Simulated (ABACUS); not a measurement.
# Run report: NaI, geometry relaxation (part 1 of 2)

NaI (Fm-3m, 2 atoms in the cell), computed with Kohn-Sham DFT of a periodic cell, PBE, PseudoDojo NC SR 0.4.1 PBE standard, no spin polarisation (ABACUS 3.10.1).

The structure derives from an entry of the Crystallography Open Database.

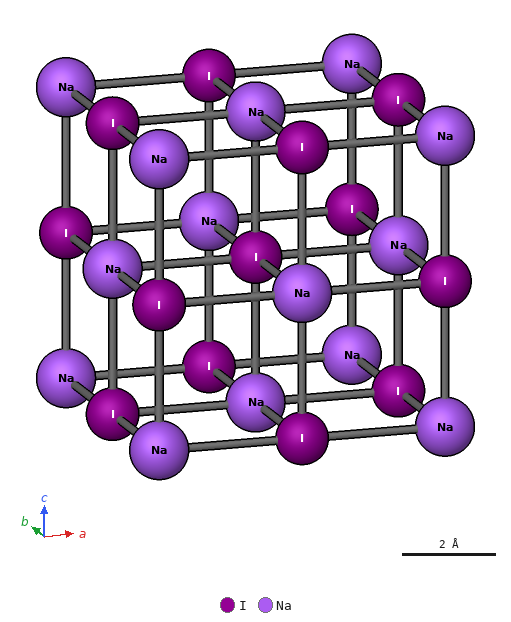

The starting structure (ball-and-stick view of the cell 4 times as large as that of the calculation, set on its symmetry axes, seen slightly off an axis).

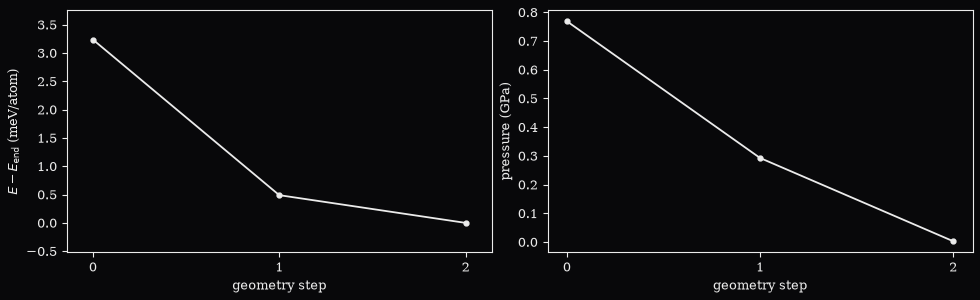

Progress of the relaxation, step by step (steps are counted from 0).

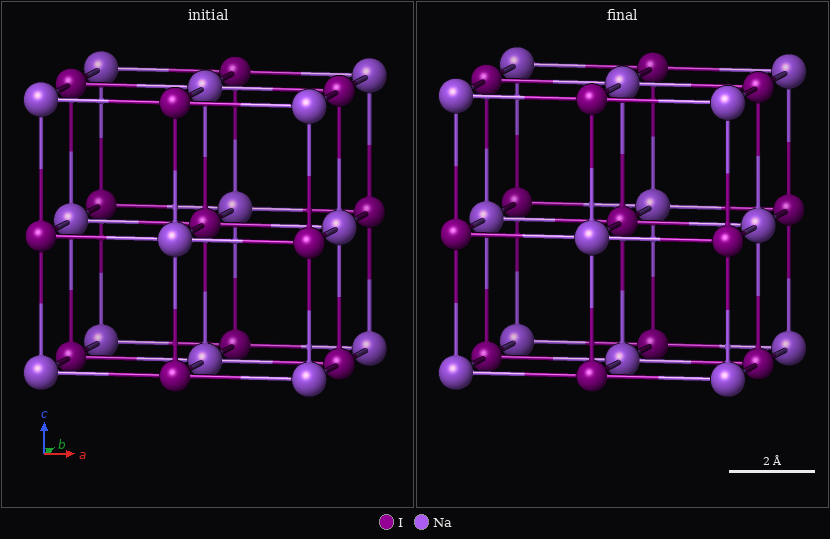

Before (left) and after (right) the relaxation, at one scale (ball-and-stick view of the cell 4 times as large as that of the calculation, set on its symmetry axes, seen slightly off an axis). No atom moves by more than 0.005 Å relative to the cell. Cell: a = b = c 6.473 → 6.561 Å (+1.4 %). Volume +4.1 %. Among the contacts that change: I1–Na2 3.236 → 3.280 Å. The space group stays Fm-3m (No. 225). After 2 geometry steps the energy has fallen by 3.2 meV per atom. All forces vanish by symmetry, so only the cell relaxes. The pressure goes from 0.77 to 0.00 GPa. (Atoms are counted from 1 in the order of the input.)

These pictures come from the run below.

The input:
```python
"""ABACUS run from a structure file: ASE reads it, the script writes STRU, KPT and INPUT."""
import re
import subprocess
from ase.io import read
from ase.units import Bohr

atoms = read("NaI.xyz")
atoms = atoms[(-atoms.numbers).argsort(kind="stable")]  # ABACUS lists atoms element by element
pseudo = {'I': 'I.upf', 'Na': 'Na.upf'}
orbital = {'I': 'I_confined-atom_8au_1s1p.orb', 'Na': 'Na_confined-atom_9au_2s1p.orb'}
magmoms = None
kmesh = [6, 6, 6]
params = {
    'suffix': 'NaI',
    'calculation': 'cell-relax',
    'basis_type': 'lcao',
    'pseudo_dir': './',
    'orbital_dir': './',
    'symmetry': 1,
    'dft_functional': 'pbe',
    'ecutwfc': 100,
    'pseudo_rcut': 10,
    'nspin': 1,
    'nbands': 9,
    'ks_solver': 'genelpa',
    'smearing_method': 'fd',
    'smearing_sigma': 0.00367493,
    'scf_thr': 1e-07,
    'scf_nmax': 100,
    'mixing_type': 'broyden',
    'mixing_beta': 0.7,
    'cal_force': 1,
    'cal_stress': 1,
    'out_mul': 1,
    'relax_nmax': 60,
    'force_thr_ev': 0.02,
    'relax_method': 'cg',
    'out_stru': 1,
    'stress_thr': 0.5,
}

symbols = atoms.get_chemical_symbols()
elements = list(dict.fromkeys(symbols))
lines = ["ATOMIC_SPECIES"] + [f"{e} {atoms.get_masses()[symbols.index(e)]:.4f} {pseudo[e]}" for e in elements]
if orbital:
    lines += ["", "NUMERICAL_ORBITAL"] + [orbital[e] for e in elements]
lines += ["", "LATTICE_CONSTANT", f"{1 / Bohr:.10f}", "", "LATTICE_VECTORS"]
lines += [" ".join(f"{x:.10f}" for x in v) for v in atoms.cell]
lines += ["", "ATOMIC_POSITIONS", "Direct"]
for e in elements:
    lines += ["", e, "0.0", str(symbols.count(e))]
    for i, p in enumerate(atoms.get_scaled_positions(wrap=False)):
        if symbols[i] == e:
            mag = "" if magmoms is None else " mag " + " ".join(str(x) for x in (magmoms[i] if isinstance(magmoms[i], list) else [magmoms[i]]))
            lines.append(" ".join(f"{x:.10f}" for x in p) + " 1 1 1" + mag)
open("STRU", "w").write("\n".join(lines) + "\n")
open("KPT", "w").write("K_POINTS\n0\nGamma\n%d %d %d 0 0 0\n" % tuple(kmesh))
open("INPUT", "w").write("INPUT_PARAMETERS\n" + "".join(f"{k:<20s}{v}\n" for k, v in params.items()))

done = subprocess.run(['mpirun', '-np', '4', 'abacus'])
if done.returncode:
    raise SystemExit(done.returncode)
log = open("OUT.NaI/running_cell-relax.log").read()
print("final energy (eV):", re.findall(r"FINAL_ETOT_IS (\S+)", log))
```

File NaI.xyz:
```
2
Lattice="0.0000000000 3.2364000000 3.2364000000 3.2364000000 0.0000000000 3.2364000000 3.2364000000 3.2364000000 0.0000000000" Properties=species:S:1:pos:R:3 pbc="T T T"
I      3.2364000000      3.2364000000      3.2364000000
Na     0.0000000000      0.0000000000      0.0000000000
```

File INPUT:
```
INPUT_PARAMETERS
suffix              NaI
calculation         cell-relax
basis_type          lcao
pseudo_dir          ./
orbital_dir         ./
symmetry            1
dft_functional      pbe
ecutwfc             100
pseudo_rcut         10
nspin               1
nbands              9
ks_solver           genelpa
smearing_method     fd
smearing_sigma      0.00367493
scf_thr             1e-07
scf_nmax            100
mixing_type         broyden
mixing_beta         0.7
cal_force           1
cal_stress          1
out_mul             1
relax_nmax          60
force_thr_ev        0.02
relax_method        cg
out_stru            1
stress_thr          0.5
```

File STRU:
```
ATOMIC_SPECIES
I 126.9045 I.upf
Na 22.9898 Na.upf

NUMERICAL_ORBITAL
I_confined-atom_8au_1s1p.orb
Na_confined-atom_9au_2s1p.orb

LATTICE_CONSTANT
1.8897261258

LATTICE_VECTORS
0.0000000000 3.2364000000 3.2364000000
3.2364000000 0.0000000000 3.2364000000
3.2364000000 3.2364000000 0.0000000000

ATOMIC_POSITIONS
Direct

I
0.0
1
0.5000000000 0.5000000000 0.5000000000 1 1 1

Na
0.0
1
0.0000000000 0.0000000000 -0.0000000000 1 1 1
```

File KPT:
```
K_POINTS
0
Gamma
6 6 6 0 0 0
```

Command:
```bash
OMP_NUM_THREADS=1 python run_abacus.py > log
```

The program's output:
```
ABACUS v3.10.1

               Atomic-orbital Based Ab-initio Computation at UStc

 ------------------------------------------------------------------------------------

 READING GENERAL INFORMATION
                           global_out_dir = OUT.NaI/
                           global_in_card = INPUT
                               pseudo_dir = ./
                              orbital_dir = ./
                                    DSIZE = 4
                                    GSIZE = 1

 READING UNITCELL INFORMATION
                                    ntype = 2
                  lattice constant (Bohr) = 1.88973
              lattice constant (Angstrom) = 1

 READING ATOM TYPE 1
                               atom label = I
                      L=0, number of zeta = 1
                      L=1, number of zeta = 1
             number of atom for this type = 1

 READING ATOM TYPE 2
                               atom label = Na
                      L=0, number of zeta = 2
                      L=1, number of zeta = 1
             number of atom for this type = 1

                        TOTAL ATOM NUMBER = 2
DIRECT COORDINATES
    atom                   x                   y                   z     mag                  vx                  vy                  vz
taud_I1            0.5000000000        0.5000000000        0.5000000000  0.0000        0.0000000000        0.0000000000        0.0000000000
taud_Na1            0.0000000000        0.0000000000        0.0000000000  0.0000        0.0000000000        0.0000000000        0.0000000000

                          Volume (Bohr^3) = 457.523
                             Volume (A^3) = 67.7979

 Lattice vectors: (Cartesian coordinate: in unit of a_0)
                   +0             +3.2364             +3.2364
              +3.2364                  +0             +3.2364
              +3.2364             +3.2364                  +0
 Reciprocal vectors: (Cartesian coordinate: in unit of 2 pi/a_0)
            -0.154493           +0.154493           +0.154493
            +0.154493           -0.154493           +0.154493
            +0.154493           +0.154493           -0.154493
 The esolver type has been set to : ksdft_lcao

                PAO radial cut off (Bohr) = 10

 Read in pseudopotential file is I.upf
                     pseudopotential type = NC
          exchange-correlation functional = PBE
                 nonlocal core correction = 1
                        valence electrons = 7
                                     lmax = 2
                           number of zeta = 2
                     number of projectors = 6
                           L of projector = 0
                           L of projector = 0
                           L of projector = 1
                           L of projector = 1
                           L of projector = 2
                           L of projector = 2
                PAO radial cut off (Bohr) = 10

 Read in pseudopotential file is Na.upf
                     pseudopotential type = NC
          exchange-correlation functional = PBE
                 nonlocal core correction = 0
                        valence electrons = 9
                                     lmax = 1
                           number of zeta = 3
                     number of projectors = 4
                           L of projector = 0
                           L of projector = 0
                           L of projector = 1
                           L of projector = 1
     initial pseudo atomic orbital number = 9

 SETUP THE ELECTRONS NUMBER
             electron number of element I = 7
       total electron number of element I = 7
            electron number of element Na = 9
      total electron number of element Na = 9
            AUTOSET number of electrons:  = 16
                           occupied bands = 8
                                   NLOCAL = 9
                                   NBANDS = 9
                                   NBANDS = 9
                                   NLOCAL = 9

%%%%%%%%%%%%%%%%%%%%%%%%%%%%%%%%%%%%%%%%%%%%%%%%%%%%%%%%%%%%%%%%%%%%%%%%%%%%%%%%%%%%%%%%%%%%%%%%%%%%%%%%%%
 Warning: the number of valence electrons in pseudopotential > 1 for Na: [Ne] 3s1
 Pseudopotentials with additional electrons can yield (more) accurate outcomes, but may be less efficient.
 If you're confident that your chosen pseudopotential is appropriate, you can safely ignore this warning.
%%%%%%%%%%%%%%%%%%%%%%%%%%%%%%%%%%%%%%%%%%%%%%%%%%%%%%%%%%%%%%%%%%%%%%%%%%%%%%%%%%%%%%%%%%%%%%%%%%%%%%%%%%

 SETUP THE PLANE WAVE BASIS
 energy cutoff for charge/potential (unit:Ry) = 400
            fft grid for charge/potential = [ 60, 60, 60 ]
                        fft grid division = [ 3, 3, 3 ]
        big fft grid for charge/potential = [ 20, 20, 20 ]
                                     nbxx = 2000
                                     nrxx = 54000

 SETUP PLANE WAVES FOR CHARGE/POTENTIAL
                    number of plane waves = 62007
                         number of sticks = 2065

 PARALLEL PW FOR CHARGE/POTENTIAL
     PROC   COLUMNS(POT)             PW
        1            516          15503
        2            517          15503
        3            516          15501
        4            516          15500
 --------------- sum -------------------
        4           2065          62007
                            number of |g| = 503
                                  max |g| = 36.16
                                  min |g| = 0.190944

----------- Double Check Mixing Parameters Begin ------------
mixing_type: broyden
mixing_beta: 0.7
mixing_gg0: 1
mixing_gg0_min: 0.1
mixing_ndim: 8
----------- Double Check Mixing Parameters End ------------

 LATTICE VECTORS: (CARTESIAN COORDINATE: IN UNIT OF A0)
                   +0             +3.2364             +3.2364
              +3.2364                  +0             +3.2364
              +3.2364             +3.2364                  +0
                       right hand lattice = 1
                                   NORM_A = 4.57696
                                   NORM_B = 4.57696
                                   NORM_C = 4.57696
                           ALPHA (DEGREE) = 60
                           BETA  (DEGREE) = 60
                           GAMMA (DEGREE) = 60

 The lattice vectors have been changed (STRU_SIMPLE.cif)

(for optimal symmetric configuration:)
                             BRAVAIS TYPE = 3
                     BRAVAIS LATTICE NAME = 03. Cubic F (face-centered)
                                    ibrav = 3
                                    IBRAV = 3
                                  BRAVAIS = FACE CENTERED CUBIC
                       LATTICE CONSTANT A = 6.4728
Original cell was already a primitive cell.
                        ROTATION MATRICES = 48
              PURE POINT GROUP OPERATIONS = 48
                   SPACE GROUP OPERATIONS = 48
                              POINT GROUP = O_h
               POINT GROUP IN SPACE GROUP = O_h

 SETUP K-POINTS
                                    nspin = 1
                   Input type of k points = Monkhorst-Pack(Gamma)
                                   nkstot = 216
                       right hand lattice = 1
(for reciprocal lattice: )
                             BRAVAIS TYPE = 2
                     BRAVAIS LATTICE NAME = 02. Cubic I (body-centered)
                                    ibrav = 2
                       right hand lattice = 1
(for k-lattice: )
                             BRAVAIS TYPE = 2
                     BRAVAIS LATTICE NAME = 02. Cubic I (body-centered)
                                    ibrav = 2
                       right hand lattice = 1
                        ROTATION MATRICES = 48
                               nkstot_ibz = 16
K-POINTS REDUCTION ACCORDING TO SYMMETRY
     IBZ    DIRECT_X    DIRECT_Y    DIRECT_Z  WEIGHT  ibz2bz
       1  0.00000000  0.00000000  0.00000000  0.0046       0
       2  0.16666667  0.16666667  0.16666667  0.0370       1
       3  0.33333333  0.33333333  0.33333333  0.0370       2
       4  0.50000000  0.50000000  0.50000000  0.0185       3
       5  0.16666667  0.16666667  0.00000000  0.0278       7
       6  0.33333333  0.33333333  0.16666667  0.1111       8
       7  0.50000000  0.50000000  0.33333333  0.1111       9
       8  0.50000000  0.33333333  0.33333333  0.1111      10
       9  0.33333333  0.16666667  0.16666667  0.0556      11
      10  0.33333333  0.33333333  0.00000000  0.0278      14
      11  0.50000000  0.50000000  0.16666667  0.1111      15
      12 -0.33333333  0.33333333  0.33333333  0.0556      16
      13  0.50000000  0.50000000  0.00000000  0.0139      21
      14  0.50000000  0.33333333  0.16666667  0.1111      51
      15  0.50000000  0.33333333 -0.33333333  0.1111      52
      16  0.50000000  0.33333333 -0.16666667  0.0556      58

                               nkstot now = 16
[... K-POINTS DIRECT COORDINATES: 16 rows ...]

           k-point number in this process = 16
       minimum distributed K point number = 16
[... stars of the k points ...]

[... K-POINTS CARTESIAN COORDINATES: 16 rows ...]

[... K-POINTS DIRECT COORDINATES: 16 rows ...]

 SETUP PLANE WAVES FOR WAVE FUNCTIONS
     energy cutoff for wavefunc (unit:Ry) = 100
              fft grid for wave functions = [ 60, 60, 60 ]
                    number of plane waves = 9377
                         number of sticks = 583

 PARALLEL PW FOR WAVE FUNCTIONS
     PROC   COLUMNS(POT)             PW
        1            145           2342
        2            146           2345
        3            146           2345
        4            146           2345
 --------------- sum -------------------
        4            583           9377

 SET NONLOCAL PSEUDOPOTENTIAL PROJECTORS
 SET NONLOCAL PSEUDOPOTENTIAL PROJECTORS
 max number of nonlocal projetors among all species is 6

 -------------------------------------------
 STEP OF RELAXATION : 1
 -------------------------------------------

 SETUP SEARCHING RADIUS FOR PROGRAM TO SEARCH ADJACENT ATOMS
                  longest orb rcut (Bohr) = 9
   longest nonlocal projector rcut (Bohr) = 2.3
                     search radius (Bohr) = 22.6
              searching radius is (Bohr)) = 22.6
         searching radius unit is (Bohr)) = 1.89
                         PeriodicBoundary = 1
                        Radius(unit:lat0) = 12
                                   glayer = [ 5, 5, 5 ]
                             glayer_minus = [ 4, 4, 4 ]

Find the coordinate range of the input atom(unit:lat0).
                                  min_tau = [ -25.9, -25.9, -25.9 ]
                                  max_tau = [ 29.1, 29.1, 29.1 ]
                                BoxNumber = [ 9, 9, 9 ]

 SETUP EXTENDED REAL SPACE GRID FOR GRID INTEGRATION
                          real space grid = [ 60, 60, 60 ]
                 big cell numbers in grid = [ 20, 20, 20 ]
             meshcell numbers in big cell = [ 3, 3, 3 ]
                        extended fft grid = [ 26, 26, 26 ]
                dimension of extened grid = [ 73, 73, 73 ]
                            UnitCellTotal = 125
              Atom number in sub-FFT-grid = 2
    Local orbitals number in sub-FFT-grid = 9
                                ParaV.nnr = 1531
                                 init_chg = atomic

 LCAO ALGORITHM --------------- ION=   1  ELEC=   1--------------------------------

 Density error is 0.0624680175108
----------------------------------------------------------
     Energy           Rydberg                 eV
----------------------------------------------------------
 E_KohnSham     -117.4473575950      -1597.9532783361
 E_Harris       -117.8330801540      -1603.2013029850
 E_Fermi        0.2369802437         3.2242816282
----------------------------------------------------------

 LCAO ALGORITHM --------------- ION=   1  ELEC=   2--------------------------------

 Density error is 0.0225290430844
----------------------------------------------------------
     Energy           Rydberg                 eV
```
